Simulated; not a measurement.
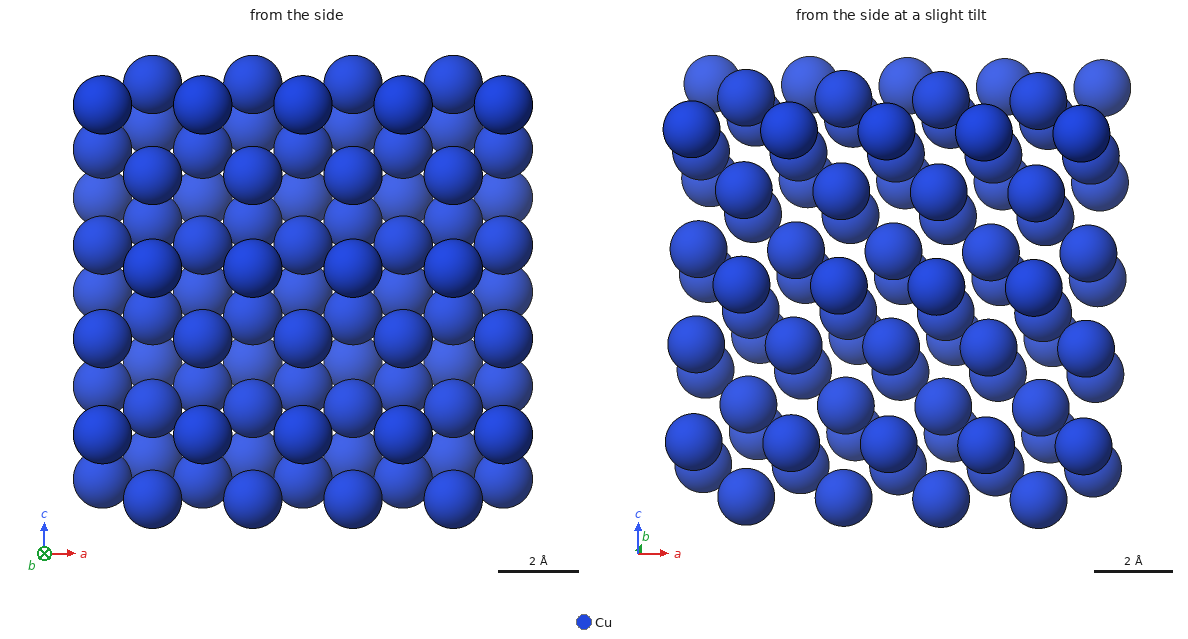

A spheres-only picture of a periodic slab, seen from the side and from the side at a slight tilt. The surface normal points up in side views; the vacuum is left out. 4×1 cells are drawn in the plane, with atoms at the edges repeated.

The cell holds 19 Cu. The slab was cut from bulk Cu (Fm-3m).

Q: How far does the slab extend along the normal?

A: About 10 Å from the lowest to the highest atom.

Q: On which plane does the slab lie?

A: (2 2 1).

The calculation used DFT PBEsol, scalar-relativistic, plane waves, PAW, with a cutoff energy of 420 eV, a 14×5×1 grid in reciprocal space, Gaussian smearing of 0.1 eV, no spin polarisation.

Q: What is the work function on either side?

A: 4.66 eV on both faces.

The structure comes from a structure based on an entry of the Crystallography Open Database, from which, or from its relaxed cell, a slab was cut. The atoms were relaxed in a fixed cell with DFT PBEsol, scalar-relativistic, plane waves, PAW.

The PBEsol relaxation behind this (19 atoms in its input) needed 5.8 min (wall time) on 4 threads of Intel Xeon 6975P-C (Granite Rapids), with a peak memory of 3.3 GiB. The host was shared with other jobs. The program was a development build.
